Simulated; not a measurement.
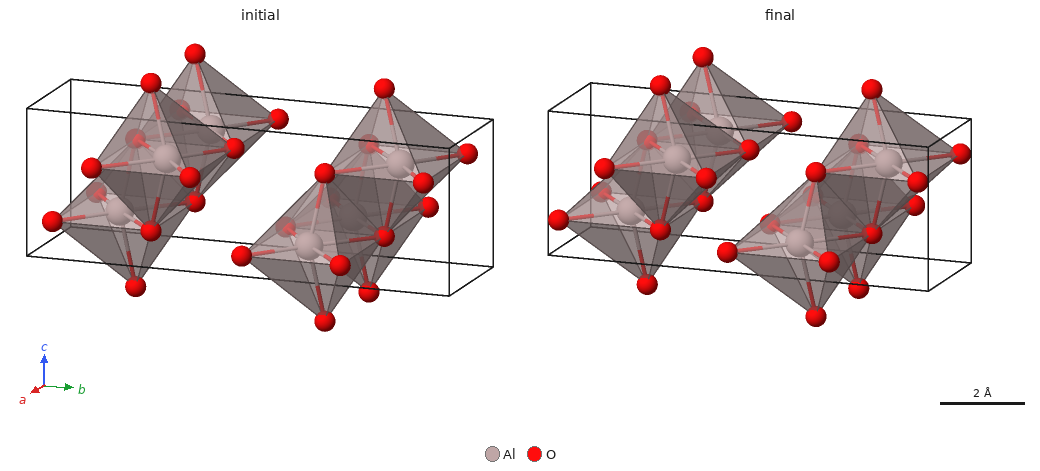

The structure of solid AlO2 (set up in Cmcm) before (left) and after (right) a relaxation, at one scale.

A polyhedral model of the conventional cell (2 times the calculation's cell), seen slightly off an axis. Lengths and directions refer to the drawn axes.

The run lets cell and atoms move.

Level of theory: Kohn-Sham DFT of a periodic cell, LDA, built-in PAW.

Input
```yaml
crystal:
  lattice:
    - [1.488162, -5.402833, 0.0]
    - [1.488162, 5.402833, 0.0]
    - [0.0, 0.0, 3.646612]
  atoms:
    - { symbol: Al, position: [0.668133, 0.331867, 0.75] }
    - { symbol: Al, position: [0.331867, 0.668133, 0.25] }
    - { symbol: O, position: [0.061072, 0.938928, 0.75] }
    - { symbol: O, position: [0.938928, 0.061072, 0.25] }
    - { symbol: O, position: [0.294184, 0.705816, 0.75] }
    - { symbol: O, position: [0.705816, 0.294184, 0.25] }
hamiltonian:
  xc: lda
  pseudopotentials: { kind: paw }
kpoints:
  mp_grid: { grid: [9, 9, 7] }
scf:
  occupations: { method: fermi_dirac, width: 0.05 }
output:
  forces: true
  stress: true
  eigenvalues: true
relax:
  f_tol: 0.01
  max_steps: 40
  cell: { stress_tol: 0.05 }
```

Launched with:
```bash
dft run input.yaml --threads 2 --pin off --max-ram 5632MiB --backend cpu --events-out ev --progress --plain --runs-dir out
```

What changed between the two?

Answer. The largest moves relative to the cell, 0.32 Å, are those of O atoms. Largest moves by element: O 0.32 Å, Al 0.07 Å. The drawn cell changes as follows: a 2.976 → 2.885 Å (−3.1 %), b 10.806 → 9.727 Å (−10.0 %), c 3.647 → 3.559 Å (−2.4 %); the volume changes by −14.8 %. Some distances before and after: Al–O 2.017 → 1.944 Å, Al–O 1.885 → 1.941 Å, Al–O 1.868 → 1.828 Å. Among the angles between lasting bonds that change: O–Al–O 104.3° → 96.0°, Al–O–Al 104.3° → 96.0°, O–Al–O 175.4° → 179.9°. The space group stays Cmcm (No. 63). Over 8 accepted moves (13 points after the start) the energy falls by 1.110 eV per cell of the calculation. The largest force component goes from 0.45 to under 0.0001 eV/Å. The pressure goes from −11.71 to 0.00 GPa. The line search rejected the trial steps at points 3, 6 of the run, counted from 0. The SCF was repeated 3 times at an unchanged geometry on a basis and grid sized afresh for the cell, which shifted the energy by 28.7 meV per cell of the calculation at most. Cost: 42 s on 2 threads of AMD EPYC 7R43 64-Core Processor (Zen 3), with other jobs on the host, peak memory 0.45 GiB.
